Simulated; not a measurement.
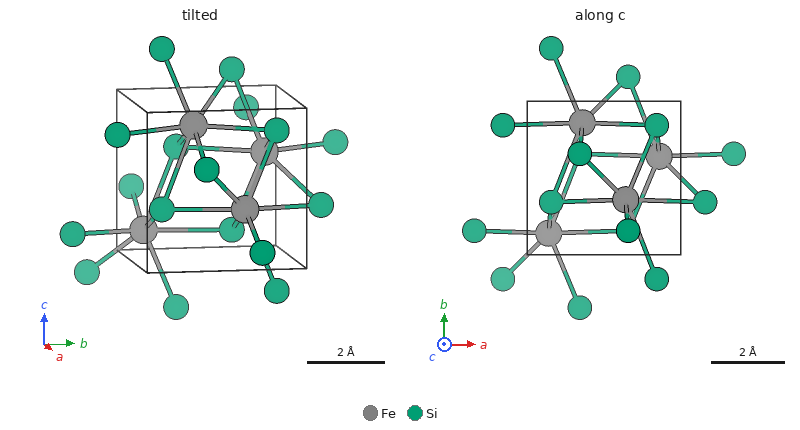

The image is a ball-and-stick drawing of a crystal, viewed slightly off an axis and along the c axis. The frame is the conventional unit cell; atoms at its boundary are shown with their periodic copies. A few atoms beyond the faces are included.

FeSi, space group P2_13 (No. 198), a = 4.22 Å, b = 4.22 Å, c = 4.22 Å, α = 90.00°, β = 90.00°, γ = 90.00°.

Calculation details: unnamed code, DFT PBEsol, scalar-relativistic, plane waves, PAW; wavefunction cutoff 420 eV, 8×8×8 k-mesh, Gaussian smearing of 0.01 eV, no spin polarisation (a spin-restricted run, not always the ground state).

**Is it conducting or gapped at this level?**

A semiconductor at this level, with a gap of 0.14 eV on the k-mesh (the true edges may lie between mesh points, so the gap can be somewhat smaller).

The model was built from a structure based on an entry of the Crystallography Open Database. The cell was then strained or its atoms displaced on purpose. The atoms were relaxed in a fixed cell with DFT PBEsol, scalar-relativistic, plane waves, PAW.

At this level of theory the cell isn't at rest (compressed, at 41 GPa), so its distances can differ from those at equilibrium, the more so the softer the solid.

The PBEsol relaxation behind this (8 atoms in its input) took 34 s (wall time) on 2 threads of Intel Xeon Platinum 8488C (Sapphire Rapids), with a peak memory of 0.47 GiB. Command: `dft run input.yaml --threads 2 --pin off --max-ram 5120MiB --backend cpu --events-out ev --progress --plain --runs-dir out`. The host was shared with other jobs. The program was a development build.
